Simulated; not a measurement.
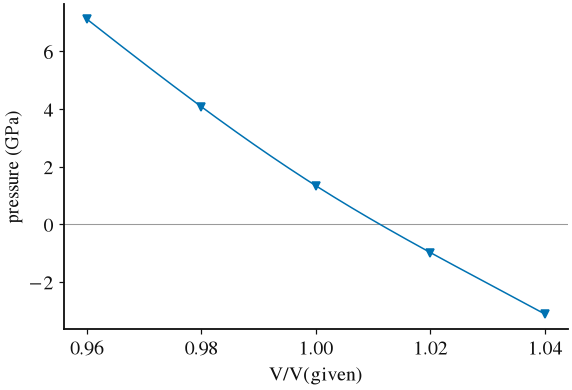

Caption: Pressure against V/V(given) for LaN, space group Fm-3m (No. 225).

V(given) is 18.50 Å³/atom.

The pressure falls from 7.1 GPa at V/V(given) 0.96 to −3.1 GPa at 1.04, and changes sign near 1.01. The volume at zero pressure from a fit of the pressures is 18.7 Å³/atom. The bulk modulus from that fit is 120 GPa.

Calculation: periodic Kohn-Sham DFT of a crystal at fixed atoms, scaled to the stated factor times the given cell; pressure positive in compression. Level: PBE.

method frozen-core PAW; relativity scalar; k mesh 8×8×8; occupations Fermi–Dirac; smearing width 0.01 eV; wave cutoff 420 eV; PAW set soft_2.

Cell as given: a = 3.741 Å, b = 3.741 Å, c = 3.741 Å, α = 60.00°, β = 60.00°, γ = 60.00°; 2 atoms.

Keep in mind: no spin-orbit coupling on heavy atoms; small gap, it may come from the mesh.

Input of one of the runs behind the figure:
```
crystal:
  lattice:
    - [0.0, 2.645, 2.645]
    - [2.645, 0.0, 2.645]
    - [2.645, 2.645, 0.0]
  atoms:
    - { symbol: La, position: [0.0, 0.0, 0.0] }
    - { symbol: "N", position: [0.5, 0.5, 0.5] }
kpoints:
  mp_grid: { grid: [8, 8, 8] }
  band_path:
    path:
      - [0.0, 0.0, 0.0]
      - [0.5, 0.0, 0.5]
      - [0.625, 0.25, 0.625]
      - [0.375, 0.375, 0.75]
      - [0.0, 0.0, 0.0]
      - [0.5, 0.5, 0.5]
      - [0.5, 0.25, 0.75]
      - [0.5, 0.0, 0.5]
    npoints: 8
scf:
  occupations: { method: fermi_dirac, width: 0.01 }
hamiltonian:
  xc: pbe
  pseudopotentials: { kind: paw }
output:
  forces: true
  stress: true
  eigenvalues: true
  efg: { contact_densities: true }
  populations: true
  bader: true
  dos: { projected: true, de: 0.2, e_range: [-14, 8] }
```

Run times: 5 timed runs behind this (inputs of 2 atoms) needed 2.5 to 7.9 s of wall time each (median 2.5 s), on one thread (processor not recorded). The program was a development build.
